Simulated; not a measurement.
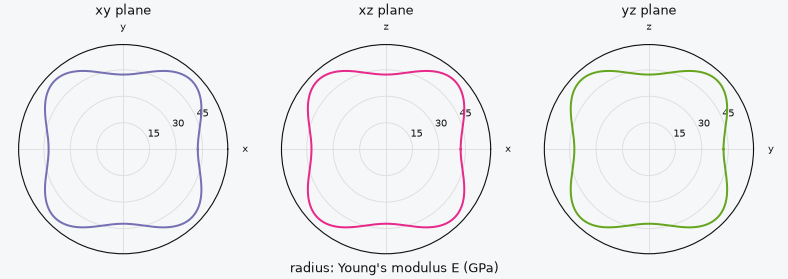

Plotted: Young's modulus as a function of direction in the xy, xz and yz planes for LiCl, space group Fm-3m (No. 225).

Structure:
```
CELL_PARAMETERS angstrom
0.00000 2.56477 2.56477
2.56477 0.00000 2.56477
2.56477 2.56477 0.00000
ATOMIC_POSITIONS crystal
Cl 0.50000 0.50000 0.50000
Li 0.00000 0.00000 0.00000
```

Calculation: all-electron LAPW DFT, no spin polarisation; elastic constants in Voigt order on the axes of the given cell. Level: PBE.

| setting | value |
| --- | --- |
| k mesh | 7×7×7 |
| occupations | Fermi–Dirac |
| smearing width | 0.05 eV |
| potentials | all electron LAPW, scalar relativistic |
| wave cutoff | 171.7 eV |
| density cutoff | 686.7 eV |
| program settings | basis error eV/atom 0.001 |

### Between which limits does E lie over all directions?

Over all directions E runs from 42 to 61 GPa, a ratio of 1.44.

### What is E along the Cartesian axes and along their diagonal?

E is 42 GPa along x, y and z alike, and 61 GPa along the body diagonal x + y + z.

Run time: the PBE elastic-constant run behind this (2 atoms in its input) took 17 s on one thread of Intel Xeon Platinum 8259CL (Skylake/Cascade Lake), with a peak memory of 0.31 GiB. The host was shared, and the program was a development build.
